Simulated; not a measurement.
Ho2C: single-point calculation

- system: Ho2C (R-3m, 3 atoms in the cell)
- method: DFT, PBEsol+U, all-electron LAPW, scalar-relativistic, Ueff = 6 eV on Ho f

The structure derives from a Materials Project entry. The run did not end well. It belongs to a series of runs on one base structure; here: second moment reversed; U = 6 eV on Ho f, LAPW.

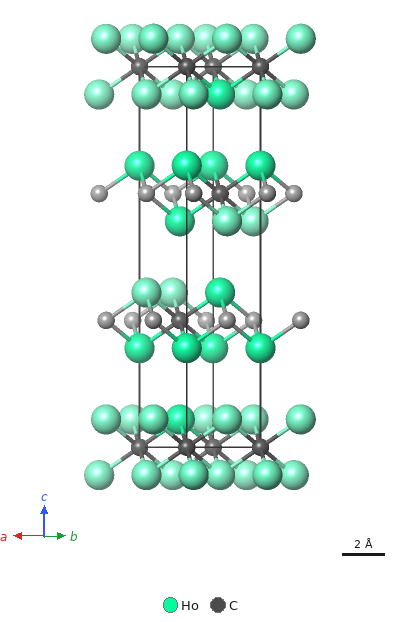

Figure 1. The input geometry (ball-and-stick view of the cell 3 times as large as that of the calculation, set on its symmetry axes, seen at an oblique angle; neighbours outside the cell are drawn fainter). An atom can appear more than once, as a periodic image. Near neighbours in the periodic cell (some may lie outside the picture): Ho has 3 C at 2.45 Å; C has 6 Ho at 2.45 Å.

**The input**
```yaml
crystal:
  lattice:
    - [1.7847671592, 1.0304357998, 6.0657103533]
    - [-1.7847671592, 1.0304357998, 6.0657103533]
    - [0.0, -2.0608715996, 6.0657103533]
  atoms:
    - { symbol: Ho, position: [0.73974709, 0.73974709, 0.73974709], spin: 4.0 }
    - { symbol: Ho, position: [0.26025291, 0.26025291, 0.26025291], spin: -4.0 }
    - { symbol: C, position: [0.0, 0.0, 0.0] }
magnetization:
  spin_polarized: true
kpoints:
  mp_grid: { grid: [9, 9, 9] }
scf:
  occupations: { method: fermi_dirac, width: 0.03 }
hamiltonian:
  xc: pbesol
  pseudopotentials: { kind: all_electron, lapw: { basis_error: 0.001 } }
  hubbard: { sites: [{ species: Ho, l: f, u_eff: 6 }] }
output:
  forces: true
  stress: true
  eigenvalues: true
  hubbard: { sites: [{ species: Ho, l: f }] }
  populations: true
  dos: { projected: true, de: 0.1, e_range: [-10, 8] }
```

Launched with:
```bash
dft run input.yaml --threads 2 --pin off --max-ram 6144MiB --backend cpu --events-out ev --progress --plain --runs-dir out
```

**Output**
```
Ho: projections on atomic orbitals take those of the free atom 1s2 2s2 2p6 3s2 3p6 3d10 4s2 4p6 4d10 4f11 5s2 5p6 5d0 6s2, of charge +0.00 (hamiltonian.pseudopotentials.projection_atoms)
C: projections on atomic orbitals take those of the free atom 1s2 2s2 2p2, of charge +0.00 (hamiltonian.pseudopotentials.projection_atoms)
LAPW: plane waves up to 8.443 Å⁻¹, error target 1.0e-3 eV per atom; small_component_spin mean_spin; C in spheres of 1.013 Å, 6 of its electrons in bands, Dirac shells []; Ho in spheres of 1.440 Å, 37 of its electrons in bands, Dirac shells [] (how accurate: hamiltonian.pseudopotentials.lapw.basis_error, Limitations)
Engine: dft, aarch64-unknown-linux-gnu
Pseudopotentials: kind: all_electron
Pseudopotential: Ho, LAPW, valence charge 37, lapw/all_electron/scalar/gaussian/Ho, Koelling and Harmon's equation, gaussian nucleus
Pseudopotential: C, LAPW, valence charge 6, lapw/all_electron/scalar/gaussian/C, Koelling and Harmon's equation, gaussian nucleus
Functional definition: PBEsol
  exchange = pbesol_x
  correlation = pbesol_c
Crystal: 3 atoms, lattice volume = 66.932 Å³
Basis set: ecut = 271.60086122941135 eV, 671 PW (Γ), FFT grids on a1−a3, a2−a3, a3, exchange–correlation at level 2
Bands: 53, of which v1, the nominal top of the filled ones, is band 40 counted from 1 (39 counted from 0)
Symmetry: 6 space group operations
Space group: R3m (ITA 160), of the structure as read, at distance tolerance 4.1e-5 Å
Magnetic group: BNS 166.99 (UNI 1329), of the structure as read, at distance tolerance 4.1e-5 Å
k-points: 85 of 729 (time reversal used)
Non-local potential: Ho, projectors of the file, none
Non-local potential: C, projectors of the file, none
Initial density: superposition of atomic densities (chi_scale 0.1, normalization cell, long waves kept (reshape's long-wave potential 0.12 eV rms))
Starting magnetic order: antiferromagnet; an inversion exchanges its spin sublattices: spin-degenerate at every k-point
Initial wavefunctions: plane waves of lowest kinetic energy (no species holds an atomic orbital)
Functional: x = pbesol(κ = 0.804, μ = 0.12345679012345678), c = pbesol(β = 0.046)
iter 1 solved again at ethr=1.03e-2 eV; its pass at ethr=1.00e-1 eV (dr2=8.24e0 eV) is discarded
SCF iter   1: F=—  HF=-687374.639578 eV  |F-HF|=—  |Δ(HF+E_count)|=         —  Δρ=4.48e-2 (↑4.48e-2 ↓4.48e-2)  dr2=1.74e1  dr2_m=9.18e-4  M=-0.000 μB ∫|m|=8.122 μB  β_m=0.30  ethr=1.03e-2  ⟨swp⟩=2.0  Hψ=55484  notcnv=0
preconditioner: auto → Kerker (q_TF=auto, 2.811 Å⁻¹)  [metal: Δε(μ)=0.039 eV  Ē_g=13.861 eV  σ=0.030 eV  W_gap=0.31  n_scr=28 (ndim 8)  ℏωp=29.4 eV  f_vac=0.031  D(μ)=2.42/eV (n_scr^D=22)]
spin=Collinear: Kerker preconditioning applied to the charge; magnetization (m = ρ↑ − ρ↓) channel mixes plain (no charge-response kernel on spin).
SCF iter   2: F=—  HF=-687372.332849 eV  |F-HF|=—  |Δ(HF+E_count)|=    2.31e0  Δρ=2.59e-2 (↑2.59e-2 ↓2.59e-2)  dr2=7.99e0  dr2_m=1.07e-3  M=0.000 μB ∫|m|=8.171 μB  β_m=0.40  ethr=1.03e-2  ⟨swp⟩=2.0  Hψ=26010  notcnv=0
SCF iter   3: F=—  HF=-687371.293339 eV  |F-HF|=—  |Δ(HF+E_count)|=    1.04e0  Δρ=1.32e-2 (↑1.32e-2 ↓1.32e-2)  dr2=2.77e0  dr2_m=3.44e-4  M=0.000 μB ∫|m|=8.202 μB  β_m=0.64  ethr=9.98e-3  ⟨swp⟩=2.0  Hψ=26010  notcnv=0
SCF iter   4: F=—  HF=-687370.895908 eV  |F-HF|=—  |Δ(HF+E_count)|=   3.97e-1  Δρ=3.83e-3 (↑3.83e-3 ↓3.83e-3)  dr2=1.89e-1  dr2_m=1.69e-5  M=-0.000 μB ∫|m|=8.243 μB  β_m=0.54  ethr=3.47e-3  ⟨swp⟩=2.1  Hψ=26764  notcnv=0
SCF iter   5: F=—  HF=-687370.777464 eV  |F-HF|=—  |Δ(HF+E_count)|=   1.18e-1  Δρ=2.15e-3 (↑2.15e-3 ↓2.15e-3)  dr2=2.62e-2  dr2_m=5.01e-5  M=0.000 μB ∫|m|=8.239 μB  β_m=0.62  ethr=2.36e-4  ⟨swp⟩=2.0  Hψ=28892  notcnv=0
SCF iter   6: F=—  HF=-687370.779908 eV  |F-HF|=—  |Δ(HF+E_count)|=   2.44e-3  Δρ=9.06e-4 (↑9.06e-4 ↓9.06e-4)  dr2=4.36e-3  dr2_m=2.29e-5  M=-0.000 μB ∫|m|=8.231 μB  β_m=0.74  ethr=3.27e-5  ⟨swp⟩=2.0  Hψ=27510  notcnv=0
SCF iter   7: F=—  HF=-687370.782500 eV  |F-HF|=—  |Δ(HF+E_count)|=   2.59e-3  Δρ=3.37e-4 (↑3.37e-4 ↓3.37e-4)  dr2=6.00e-4  dr2_m=8.03e-6  M=0.000 μB ∫|m|=8.221 μB  β_m=0.87  ethr=5.45e-6  ⟨swp⟩=2.0  Hψ=27452  notcnv=0
SCF iter   8: F=—  HF=-687370.782795 eV  |F-HF|=—  |Δ(HF+E_count)|=   2.94e-4  Δρ=1.06e-4 (↑1.06e-4 ↓1.06e-4)  dr2=3.45e-5  dr2_m=1.22e-6  M=-0.000 μB ∫|m|=8.220 μB  β_m=0.79  ethr=7.50e-7  ⟨swp⟩=2.1  Hψ=27488  notcnv=0
Initial density: handed on by an earlier stage of this run
SCF iter   1: F=—  HF=-687370.827975 eV  |F-HF|=—  |Δ(HF+E_count)|=         —  Δρ=1.73e-3 (↑1.73e-3 ↓1.73e-3)  dr2=1.40e-3  dr2_m=9.05e-4  M=0.000 μB ∫|m|=8.219 μB  ethr=1.25e-6  ⟨swp⟩=4.8  Hψ=52544  notcnv=0
iteration 1: the SCF starts in the orbital order of the open f shells that the search before it chose, by its bands or by converging an SCF in each of two, with that order's moments; no other order was found more than 0.2 meV higher (one found slightly lower counts as degenerate)
preconditioner: auto → Kerker (q_TF=auto, 2.811 Å⁻¹)  [metal: Δε(μ)=0.011 eV  Ē_g=14.040 eV  σ=0.030 eV  W_gap=0.09  n_scr=28 (ndim 8)  ℏωp=29.4 eV  f_vac=0.000  D(μ)=2.92/eV (n_scr^D=28)]
spin=Collinear: Kerker preconditioning applied to the charge; magnetization (m = ρ↑ − ρ↓) channel mixes plain (no charge-response kernel on spin).
SCF iter   2: F=—  HF=-687370.811005 eV  |F-HF|=—  |Δ(HF+E_count)|=   1.70e-2  Δρ=4.33e-4 (↑4.33e-4 ↓4.33e-4)  dr2=1.50e-3  dr2_m=3.65e-6  M=0.000 μB ∫|m|=8.220 μB  β_m=0.30  ethr=1.25e-6  ⟨swp⟩=4.0  Hψ=34111  notcnv=0
SCF iter   3: F=—  HF=-687370.875758 eV  |F-HF|=—  |Δ(HF+E_count)|=         —  Δρ=2.87e-4 (↑2.87e-4 ↓2.87e-4)  dr2=8.29e-4  dr2_m=2.15e-6  M=0.000 μB ∫|m|=8.223 μB  β_m=0.31  ethr=1.25e-6  ⟨swp⟩=3.0  Hψ=30396  notcnv=0
the basis was enlarged: its passes take 170.0 MiB over the memory plan, 2 of 2 planned eigensolver slots
Error: SIGTERM received: cancelled by the caller after 3 completed SCF iterations
```

**Outcome**

```csv
quantity,value
outcome,stopped at the time limit
space group (tolerance 0.01 Å),R-3m (166)
hardware,"2 threads of Arm Neoverse V2, 24 GiB of memory available, shared host"
wall time,3.9 min (CPU time 7.8 min)
peak memory,1.3 GiB
```

**What went wrong**

The run was cut off by its time limit, so the output is incomplete.
